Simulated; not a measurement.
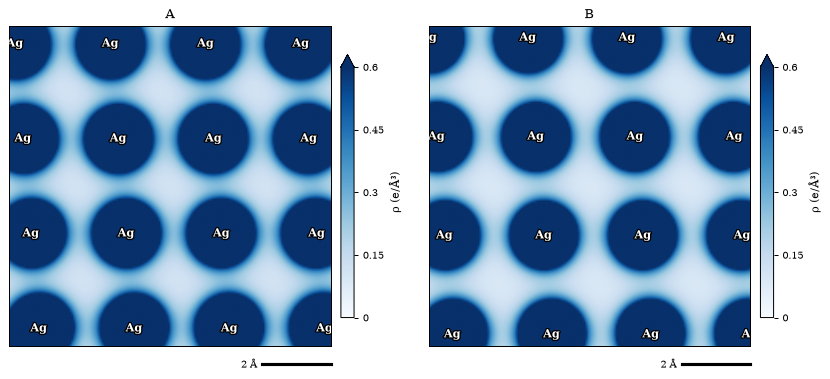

Ag. The valence electron density of two cells that differ in size, on the (011) plane of each (indices in the axes of the calculation cell), at one length scale and on one colour scale: B has 17.7 Å³ an atom and A 15.7.

Level of theory: DFT PBE, scalar-relativistic, plane waves, PAW.

Core electrons are frozen (PAW), and the valence fields are smoothed inside the atomic spheres.

The larger cell:

```cif
data_structure
_symmetry_space_group_name_H-M 'P 1'
_symmetry_Int_Tables_number 1
_cell_length_a 2.8917
_cell_length_b 2.8917
_cell_length_c 3.0050
_cell_angle_alpha 58.696
_cell_angle_beta 58.696
_cell_angle_gamma 62.609
_cell_volume 17.71
loop_
_atom_site_label
_atom_site_type_symbol
_atom_site_fract_x
_atom_site_fract_y
_atom_site_fract_z
_atom_site_occupancy
Ag1 Ag 0.00000 0.00000 0.00000 1
```

The smaller cell: a = 2.776 Å, b = 2.776 Å, c = 2.889 Å, α = 58.64°, β = 58.64°, γ = 62.72°.

Q: What does the compression do to the bonding and the properties?

A: From the larger cell to the smaller, the shortest Ag–Ag contact goes from 2.89 to 2.78 Å, and the density at its midpoint from 0.21 to 0.26 e/Å³; the pressure goes from 0.8 to 17 GPa.

Run times: two timed runs behind this (PBE single point) took 18 s of wall time each, on one thread of Arm Neoverse N1. Launch command: `dft run input.yaml --threads 1 --pin off --max-ram 2560MiB --backend cpu --events-out ev --progress --plain --runs-dir out`. The hosts were shared with other jobs. The program was a development build.
